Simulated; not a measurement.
Cell and atoms:

```
Si O
1.0
     8.06407    0.00000    0.00000
     0.00000    8.52571    0.00000
     0.00000    0.00000    4.70349
Si O
8 16
Direct
  0.93663 0.33806 0.99529
  0.43663 0.16194 0.49529
  0.56337 0.33806 0.99529
  0.06337 0.16194 0.49529
  0.93663 0.83806 0.49529
  0.43663 0.66194 0.99529
  0.56337 0.83806 0.49529
  0.06337 0.66194 0.99529
  0.00000 0.00000 0.34834
  0.56074 0.20091 0.75699
  0.25000 0.14607 0.62010
  0.43926 0.29909 0.25699
  0.75000 0.35393 0.12010
  0.06074 0.29909 0.25699
  0.50000 0.00000 0.34834
  0.93926 0.20091 0.75699
  0.00000 0.50000 0.84834
  0.56074 0.70091 0.25699
  0.25000 0.64607 0.12010
  0.43926 0.79909 0.75699
  0.75000 0.85393 0.62010
  0.06074 0.79909 0.75699
  0.50000 0.50000 0.84834
  0.93926 0.70091 0.25699
```

Characterise the structure given above.

Answer. Formula: SiO2. Space group Ama2 (No. 40), lattice base-centred orthorhombic. Cell content: 8 Si, 16 O, that is 8 formula units. The polyhedra are SiO4 tetrahedra; they share corners. Si is linked to four O in a tetrahedral arrangement at 1.62 to 1.63 Å. Around each O lie two Si in a bent arrangement at 1.62 to 1.63 Å. The bonds build a three-dimensional framework.

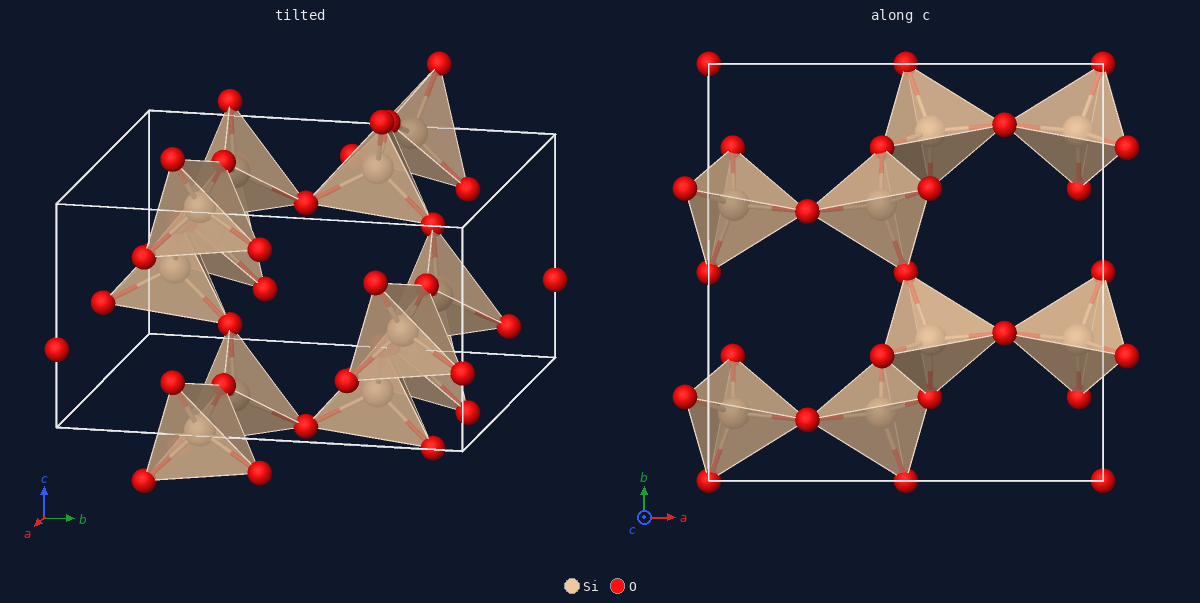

The image is a polyhedral drawing of a crystal, viewed slightly off an axis and along the c axis. The frame is the conventional unit cell; atoms at its boundary are shown with their periodic copies. Some atoms of the next cells are drawn as well. Colours: silicon light orange, oxygen red.

The structure comes from a structure listed in the Materials Project. It was relaxed with the program, DFT PBE, scalar-relativistic, plane waves, PAW under a constraint or pressure on the cell, so some stress remains.

At this level of theory the run's own cell isn't at rest (compressed, at 5 GPa), so its distances can differ from those at equilibrium, the more so the softer the solid.

Timing: the run behind this (12 atoms in its input) took 87 s of wall time on 2 threads of Arm Neoverse V2, with a peak memory of 0.51 GiB. Command: `dft run input.yaml --threads 2 --pin off --max-ram 5120MiB --backend cpu --events-out ev --progress --plain --runs-dir out`. The host was shared with other jobs. The program was a development build.
